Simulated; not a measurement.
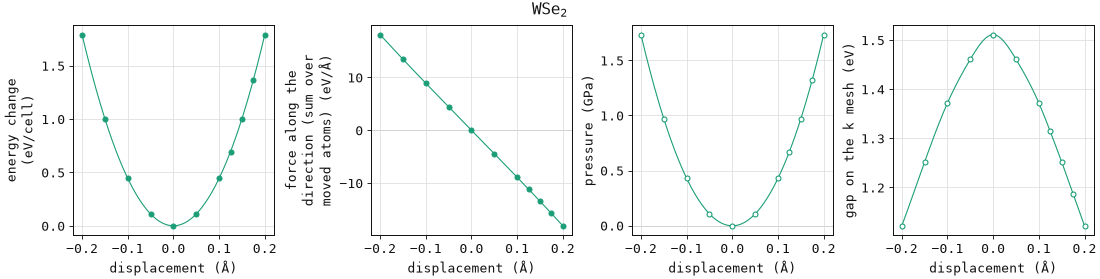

How it was computed, with an electronic-structure code: all atoms of one element of a crystal moved along a line, all else fixed, by plane-wave density functional theory with PAW datasets, free energies less that of the undisturbed cell, pressure positive in compression; scalar-relativistic. Level: PBE, no spin polarisation.

- wave cutoff: 420 eV
- k mesh: 12×12×1
- occupations: Gaussian
- smearing width: 0.05 eV
- k shift: (0, 0, 0) (mesh steps)
- start: relaxed
- moved element: Se
- direction: (−0.6516, −0.3762, −0.6587) (Cartesian unit vector)

Starting cell:
```xyz
12
Lattice="3.3207 0.0000 0.0000 -1.6603 2.8758 0.0000 0.0000 0.0000 38.7701" Properties=species:S:1:pos:R:3 pbc="T T T"
W     1.6603    0.9586   34.9593
W     1.6603    0.9586   11.4230
W     0.0000    1.9172   27.3471
W     0.0000    1.9172    3.8108
Se    0.0000    1.9172   36.6376
Se    0.0000    1.9172   13.1011
Se    1.6603    0.9586   29.0254
Se    1.6603    0.9586    5.4891
Se    0.0000    1.9172   33.2810
Se    0.0000    1.9172    9.7447
Se    1.6603    0.9586   25.6690
Se    1.6603    0.9586    2.1325
```

Energy change, force along the direction (sum over moved atoms), pressure and gap on the k mesh against displacement for WSe₂, space group P-3m1 (No. 164).

The points at displacement −0.15, −0.05, 0.1 and 0.2 follow from computed ones by symmetry.

The energy rises on both sides of the starting structure, which is therefore a minimum along this path. The energy change is 1.79 eV/cell at displacement −0.200 Å and 1.79 eV/cell at 0.200 Å; the lowest computed point is at displacement 0.000 Å (0.00 eV/cell). The force along the direction (sum over moved atoms) falls from 18.1 eV/Å at displacement −0.200 Å to −18.1 eV/Å at 0.200 Å, and changes sign near 0.000 Å. The pressure goes from 1.734 GPa at displacement −0.200 Å to 1.734 GPa at 0.200 Å, not monotonically, with a low of −0.002 GPa at 0.000 Å. The gap on the k mesh stays open and runs from 1.122 eV at displacement −0.200 Å to 1.122 eV at 0.200 Å, with its largest value, 1.511 eV, at 0.000 Å.

Time and hardware: 7 of the runs behind this (PBE single point; inputs of 12 atoms) took 38 s to 1.9 min of wall time each (median 71 s), on 4 threads of Intel Xeon at 2.5 GHz (Skylake/Cascade Lake). Launch command: `dft run input.yaml --threads 4 --pin off --max-ram 9216MiB --backend cpu --events-out ev --progress --plain --runs-dir out`. The hosts were shared, so the times are rough. The program was a development build.
